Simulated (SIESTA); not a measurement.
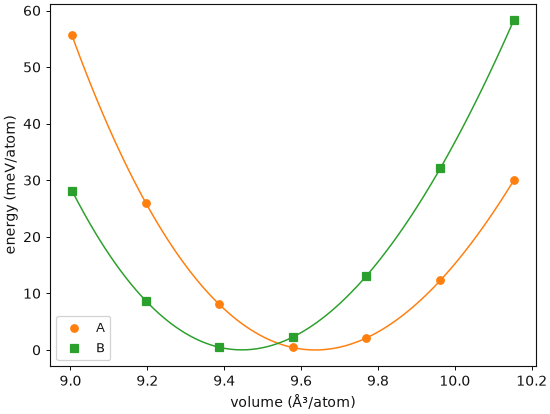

The figure compares two calculations of the energy against volume, each curve from its own zero. The first is for WN₂, space group P-6m2 (No. 187).

The cell holds 3 atoms.

How it was computed, with SIESTA 5.4.2: DFT in numerical atomic orbitals with pseudopotentials, no spin polarisation; energies at scaled volumes of the given cell, shape and fractions fixed, counted from the fit's minimum, third-order Birch-Murnaghan fit. Level: PBEsol.

| setting | value |
| --- | --- |
| k mesh | 10×10×7 |
| occupations | Fermi–Dirac |
| smearing width | 0.05 eV |
| potentials | PseudoDojo 0.4 standard, converted to PSML, two zetas on semicore shells |
| program settings | basis DZP, mesh cutoff 800 Ry |

In the second, the level changes from PBEsol to LDA.

### Which of A and B is the second calculation, and what did the change do?

B. The equilibrium volume falls from 9.64 to 9.45 Å³/atom (−2.0 %) and the bulk modulus rises from 380 to 401 GPa (+5.5 %).

For both, limits of the calculation: mulliken charges of long orbitals; short basis over semicore shells; the atomic fractions, and in a volume scan the shape, are frozen while scaling, which makes layered, chain and framework solids too stiff.

V0 and the bulk modulus come from third-order Birch–Murnaghan fits.

Wall times with 3 atoms in the input: LDA single point (7 runs), 68 to 80 s each; PBEsol single point (7 runs), 70 to 88 s each; LDA equation of state, 8.6 min; PBEsol equation of state, 9.3 min. They ran on one thread of Arm Neoverse V1. The times give a sense of scale, and aren't a controlled comparison. The hosts were shared with other jobs.
